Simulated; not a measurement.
**Single-point calculation, with input and output: C$_{16}$HSi$_{16}$ (part 2 of 2)**

C$_{16}$HSi$_{16}$ (slab, 33 atoms in the cell); DFT PBE+D3(BJ), scalar-relativistic, plane waves, PAW, PAW set soft_1, spin-polarised; cutoff 420 eV, 5×3×1 k-mesh, Gaussian smearing of 0.05 eV, collinear spins. The structure derives from an entry of the Crystallography Open Database.

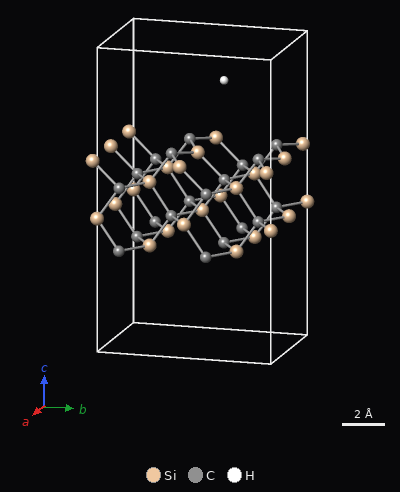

The structure (ball-and-stick view of the cell of the calculation, with the vacuum cut short, seen slightly off an axis). An atom can appear more than once, as a periodic image.

**Output, continued**
```
E sigma→0 (E₀):  -14193.165573 eV
Entropy (-TS):   -0.000000 eV (-0.000 meV/atom)
Fermi energy:    -0.693362 eV
Dipole field:    D = -0.004301 V/Å  (p = -0.028001 e·Å, saw-weighted, corrected)
Work function:   Φ+ = 5.0179 eV   Φ− = 4.9232 eV
Levels:          The Fermi level and band energies are counted from a zero that moves with the ramp; work functions are not
--- Per-component energies (eV) ---
  E_band       = -888.326898
  E_kinetic    = 2093.083535
  E_local      = -54922.014277  (includes V_loc(G=0)·N_el)
  E_nonlocal   = 728.331763
  E_hartree    = 26538.473416
  E_xc         = -1675.862423
  E_vxc        = -1717.832470  (∫ρ·V_xc dr)
  E_paw        = -9782.134493  (= ΣΔE_a)
  E_vpaw       = -145.912699  (= ΣTr[D̂ρ^β])
  E_aug_tail   = 0.000112  (compensation charges beyond the density's cutoff)
  E_efield     = 0.000060  (sawtooth field / dipole correction)
  E_vefield    = -0.930339  (∫n·V_field dr)
  E_ewald      = 22833.845939
  E_disp       = -6.889205  (pairwise vdW)
  E_smearing   = -0.000000  (= −TS)
  E_closure    = -0.000000  (closes the sum)
  Σ components = -14193.165573   (vs F -14193.165573, Δ=0.00e0)
--- Forces (eV/Å), atoms counted from 1 ---
  atom   1  Si     0.00014225    -2.71146728     1.88392332
  atom   2  Si    -0.00002620    -2.71191066     1.88406604
  atom   3  Si    -0.00014225    -2.71146728     1.88392332
  atom   4  Si     0.00002620    -2.71191066     1.88406604
  atom   5  C      0.00000000     1.76260303    -0.59265232
  atom   6  C      0.00000000     1.76307503    -0.59282459
  atom   7  C      0.00000000     1.76256978    -0.59250406
  atom   8  C      0.00000000     1.76307183    -0.59288122
  atom   9  Si     0.00000000     0.30889048    -1.11315863
  atom  10  Si     0.00000000     0.30909662    -1.11290469
  atom  11  Si     0.00000000     0.30885965    -1.11337825
  atom  12  Si     0.00000000     0.30924043    -1.11261107
  atom  13  C      0.00013690     0.63922171    -0.17349385
  atom  14  C     -0.00004470     0.63915884    -0.17277201
  atom  15  C     -0.00013690     0.63922171    -0.17349385
  atom  16  C      0.00004470     0.63915884    -0.17277201
  atom  17  Si    -0.00084599    -0.00022782    -0.00586817
  atom  18  Si     0.00046559    -0.00238211    -0.00651540
  atom  19  Si     0.00084599    -0.00022782    -0.00586817
  atom  20  Si    -0.00046559    -0.00238211    -0.00651540
  atom  21  C      0.00000000    -0.00329965    -0.00407944
  atom  22  C      0.00000000    -0.00125524    -0.00375438
  atom  23  C      0.00000000    -0.00264231    -0.00372287
  atom  24  C      0.00000000    -0.00213332    -0.00358796
  atom  25  Si     0.00000000    -0.00193830     0.00270379
  atom  26  Si     0.00000000    -0.00284598     0.00693240
  atom  27  Si     0.00000000    -0.00271999     0.00351229
  atom  28  Si     0.00000000     0.00599113     0.02648054
  atom  29  C     -0.00122042     0.00463422     0.00156511
  atom  30  C      0.00039965     0.00581151     0.00660110
  atom  31  C      0.00122042     0.00463422     0.00156511
  atom  32  C     -0.00039965     0.00581151     0.00660110
  atom  33  H      0.00000000    -0.00228213    -0.03644578
  max |Σ_I F_I| component: 1.36e-4 eV/Å
--- Band table (eV; the first three rows and the last of 12) ---
  k-point 0 ↑: bands = ["-16.4557", "-15.0225", "-14.7865", "-14.5797", "-13.6350", "-13.5550", "-13.3792", "-13.0659", "-13.0001", "-12.8930", "-12.3811", "-12.0465", "-11.7785", "-11.6354", "-11.5177", "-11.1127", "-9.9722", "-9.4665", "-8.9167", "-8.6028", "-8.5335", "-8.4491", "-8.2386", "-8.2373", "-8.1748", "-7.6075", "-7.5250", "-7.2975", "-6.1300", "-5.9106", "-5.7304", "-5.6986", "-5.4856", "-5.3763", "-5.3578", "-5.2936", "-5.1167", "-4.6591", "-4.6560", "-4.5858", "-4.5015", "-4.4920", "-3.8516", "-3.8061", "-3.7855", "-3.5560", "-3.3401", "-3.3155", "-3.3047", "-3.2835", "-3.2627", "-3.0824", "-2.9773", "-2.8282", "-2.2262", "-2.1927", "-2.0232", "-1.6821", "-1.6215", "-1.4956", "-1.3758", "-1.3060", "-1.2019", "-1.0890", "-1.0816", "-0.4880", "-0.3187", "-0.0712", "-0.0200", "0.3205", "0.7848", "0.9002", "1.3044", "1.9512", "2.0655", "2.1915", "3.0941", "3.1311", "3.6569", "3.7567", "3.9168", "3.9479", "4.0098", "4.1954", "4.5664", "4.6494", "4.6580", "4.7559", "4.7914", "4.8193", "4.8592", "5.0794", "5.1875", "5.2931", "5.3946", "5.4127", "5.5140", "5.5889"]
  k-point 1 ↑: bands = ["-16.2792", "-15.7581", "-14.4369", "-14.0502", "-13.7729", "-13.4422", "-13.2770", "-13.1713", "-13.0380", "-12.6872", "-12.6504", "-12.1570", "-11.9850", "-11.8514", "-11.4306", "-11.2309", "-9.5329", "-9.0655", "-8.6927", "-8.6642", "-8.4203", "-8.3901", "-8.3282", "-8.1366", "-8.1311", "-8.1197", "-7.8961", "-7.8667", "-6.3745", "-6.2572", "-5.4573", "-5.3820", "-5.3754", "-5.0136", "-4.9357", "-4.8573", "-4.8219", "-4.6962", "-4.6710", "-4.4911", "-4.4676", "-4.3623", "-3.9934", "-3.8999", "-3.8893", "-3.8034", "-3.7478", "-3.5881", "-3.4354", "-3.3979", "-3.3165", "-3.1938", "-3.0555", "-2.7083", "-2.3228", "-1.8642", "-1.8054", "-1.7521", "-1.5487", "-1.5073", "-1.4194", "-1.3979", "-1.1519", "-1.0767", "-0.9875", "-0.3793", "-0.1461", "-0.1240", "0.1553", "0.4300", "0.4416", "1.1185", "1.4064", "2.0562", "2.1899", "2.2602", "2.3775", "3.1483", "3.3102", "3.5373", "3.8368", "3.8538", "3.8707", "4.0185", "4.1052", "4.2572", "4.3606", "4.4275", "4.6217", "4.8000", "4.8607", "5.0078", "5.0798", "5.3167", "5.3424", "5.4600", "5.5751", "5.6279"]
  k-point 2 ↑: bands = ["-16.3257", "-14.9011", "-14.6694", "-14.4649", "-14.4546", "-13.5204", "-13.3497", "-13.2070", "-12.9482", "-12.7699", "-12.3972", "-12.2848", "-12.0882", "-11.5723", "-11.4514", "-11.1983", "-9.4165", "-8.9488", "-8.8283", "-8.7059", "-8.5010", "-8.1638", "-8.1331", "-8.1168", "-7.7928", "-7.5796", "-7.3655", "-6.4415", "-6.2789", "-6.0674", "-6.0280", "-5.8492", "-5.8382", "-5.6011", "-5.4820", "-5.1809", "-5.1190", "-4.7769", "-4.6008", "-4.4828", "-4.4002", "-4.2694", "-4.0752", "-4.0692", "-3.9557", "-3.8692", "-3.7498", "-3.5476", "-3.5131", "-3.4805", "-3.3386", "-3.2915", "-3.1372", "-3.0045", "-2.7145", "-2.3739", "-2.1970", "-1.9170", "-1.8486", "-1.4972", "-1.3535", "-1.2628", "-1.1703", "-1.0585", "-0.9539", "-0.5187", "-0.0642", "-0.0239", "0.3430", "0.3768", "0.8433", "1.3386", "1.4796", "1.8259", "2.2708", "2.6407", "3.4892", "3.6357", "3.7855", "3.9024", "4.0218", "4.1237", "4.2954", "4.3633", "4.4841", "4.7111", "4.8335", "4.8374", "4.9442", "5.0667", "5.1106", "5.1773", "5.2253", "5.3167", "5.3590", "5.4058", "5.4253", "5.4697"]
  k-point 5 ↓: bands = ["-15.7668", "-15.2593", "-15.1438", "-14.6604", "-13.9461", "-13.5830", "-13.3602", "-13.3560", "-13.0661", "-12.8966", "-12.3659", "-12.2204", "-12.1738", "-11.7809", "-11.7498", "-11.4150", "-8.7472", "-8.6644", "-8.3203", "-8.3166", "-8.0614", "-7.9897", "-7.9332", "-7.7613", "-7.2194", "-6.8667", "-6.7674", "-6.7623", "-6.4089", "-6.2062", "-6.0540", "-5.9381", "-5.7085", "-5.6141", "-5.5656", "-5.4631", "-5.4424", "-5.3064", "-4.9896", "-4.8330", "-4.6367", "-4.6046", "-4.3871", "-4.1089", "-4.1048", "-4.0302", "-3.8404", "-3.7626", "-3.7133", "-3.5793", "-3.5390", "-3.4502", "-3.3477", "-3.1300", "-3.0496", "-2.7899", "-1.8661", "-1.7539", "-1.5461", "-1.4848", "-1.2844", "-1.2325", "-1.0641", "-0.9872", "-0.0644", "-0.0083", "0.1028", "0.2290", "1.0108", "1.0796", "1.3048", "1.5551", "2.6382", "2.8329", "3.2376", "3.2606", "3.4632", "3.8148", "3.8653", "3.9711", "4.0282", "4.2153", "4.3912", "4.5875", "4.7285", "4.7825", "4.8175", "5.0774", "5.1521", "5.1975", "5.2659", "5.3168", "5.4263", "5.4493", "5.6249", "5.8256", "5.8693", "5.9724"]
--- Löwdin populations: 33 sites ---
  site symbol       q [e]    m [muB]
     0     Si      3.0397    -0.0001
     1     Si      3.0397    -0.0001
     2     Si      3.0397    -0.0001
     3     Si      3.0397    -0.0001
     4      C      4.8693     0.0001
     5      C      4.8693     0.0005
     6      C      4.8693     0.0005
     7      C      4.8693     0.0004
     8     Si      2.9917    -0.0000
     9     Si      2.9917    -0.0000
    10     Si      2.9917    -0.0000
    11     Si      2.9915    -0.0001
    12      C      4.9126     0.0001
    13      C      4.9126     0.0001
    14      C      4.9126     0.0001
    15      C      4.9126     0.0001
    16     Si      2.9690     0.0003
    17     Si      2.9690    -0.0000
    18     Si      2.9690     0.0003
    19     Si      2.9690    -0.0000
    20      C      4.9456     0.0002
    21      C      4.9456     0.0001
    22      C      4.9454     0.0001
    23      C      4.9454     0.0003
    24     Si      2.9015     0.0000
    25     Si      2.9021    -0.0004
    26     Si      2.9021    -0.0002
    27     Si      2.9060    -0.0010
    28      C      4.9340     0.0012
    29      C      4.9345     0.0008
    30      C      4.9340     0.0012
    31      C      4.9345     0.0008
    32      H      0.9944     0.9923
  spilling = 0.013534 (of n_electrons = 129.000000)
```

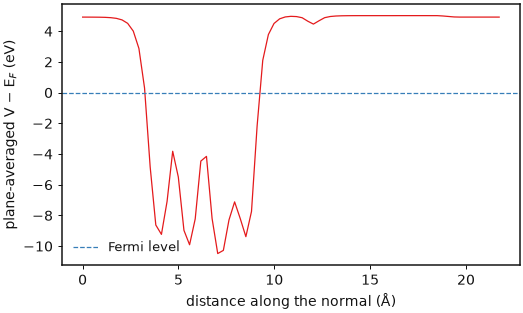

Plane average of the electrostatic potential energy of an electron across the cell, from the Fermi level. The vacuum level lies 5.02 eV above the Fermi level on the upper side and 4.92 eV on the lower.

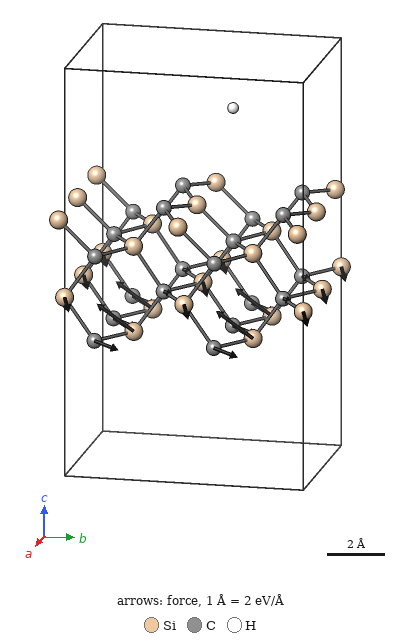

Forces on the atoms as black arrows (ball-and-stick view of the cell of the calculation, with the vacuum cut short, seen slightly off an axis); the smallest are left out. The largest act on Si1, Si2, Si3, Si4 (3.30 eV/Å); C5, C6, C7, C8 (1.86 eV/Å); Si9, Si10, Si11, Si12 (1.16 eV/Å). Atoms are counted from 1 in the order of the input and aren't labelled in the picture. The geometry is not a stationary point of this energy.

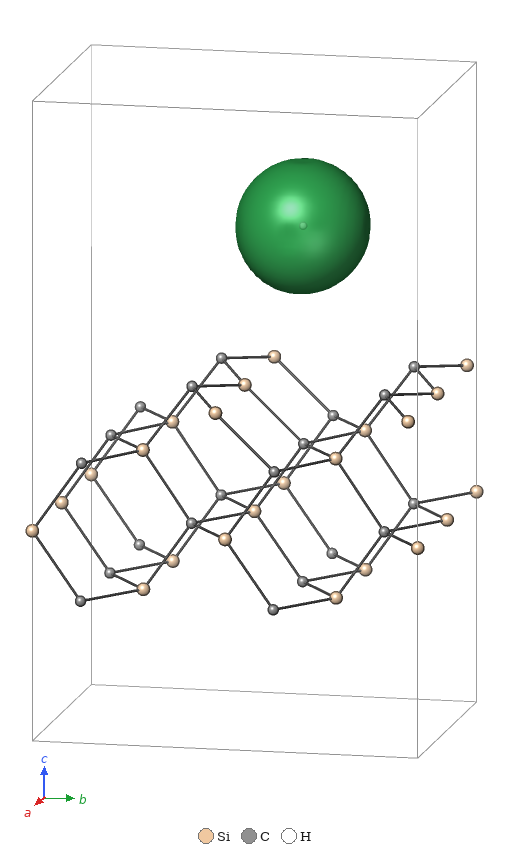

Isosurfaces of the spin density at +0.008 (green) and −0.008 e/Å³ (red), seen slightly off an axis. Sticks mark near contacts. The largest spin moments sit on H: +0.9 μB in one cell of 33 atoms: a single local moment. The cell of the calculation (33 atoms) carries 1.0 μB net. Only one sign reaches the isovalue. In a PAW calculation such maps are meaningful between the atoms, not at the nuclei.

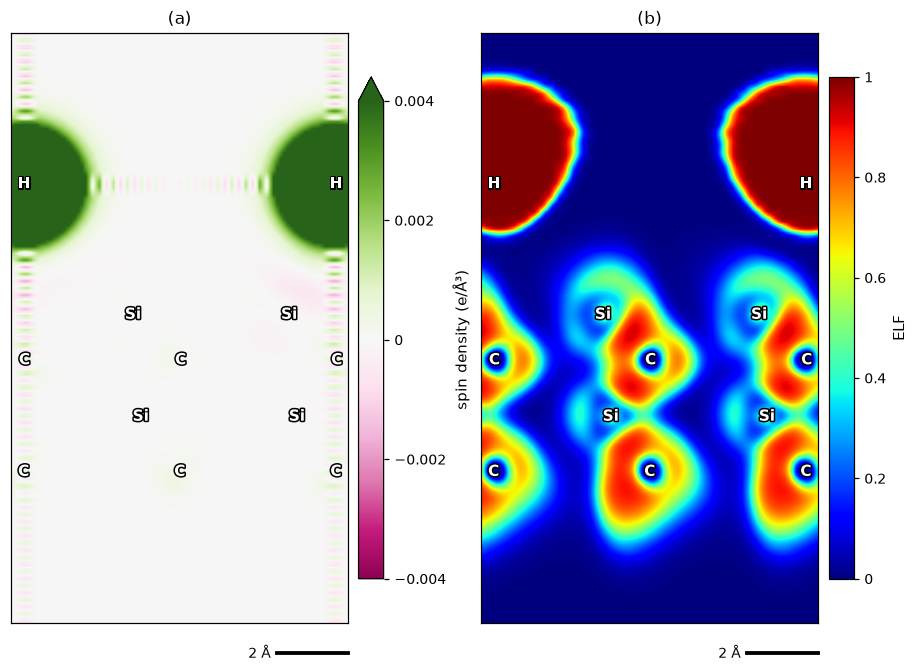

(a) magnetisation density (up minus down); (b) electron localisation function on the (100) plane of the calculation cell, a cut from vacuum to vacuum. The section cuts through C, Si and H sites. Si–C (1.83 Å): the ELF peaks at about 0.90 between the atoms (a shared electron pair). The largest spin moments sit on H: +0.9 μB in one cell of 33 atoms: a single local moment. The cell of the calculation (33 atoms) carries 1.0 μB net.

**Key numbers**

```tsv
quantity	value
outcome	converged
electrons treated	129
free energy	−14193.1656 eV
vacuum level above the Fermi level, top face	5.02 eV
vacuum level above the Fermi level, bottom face	4.92 eV
Fermi energy	−0.693 eV
gap on the k-point mesh	0.35 eV
net moment of the cell	1.00 μB
integrated absolute moment	1.02 μB
vacuum level above the Fermi level (upper face)	5.02 eV
largest force (length of the vector)	3.302 eV/Å
wall time	90 s (CPU time 5.6 min)
peak memory	2.9 GiB
```

Warnings of the run: no lower state was ruled out; the exchange-correlation potential is rough where the density is thin.

Hardware: 4 threads of Arm Neoverse V1. The host was shared, and the program was a development build.
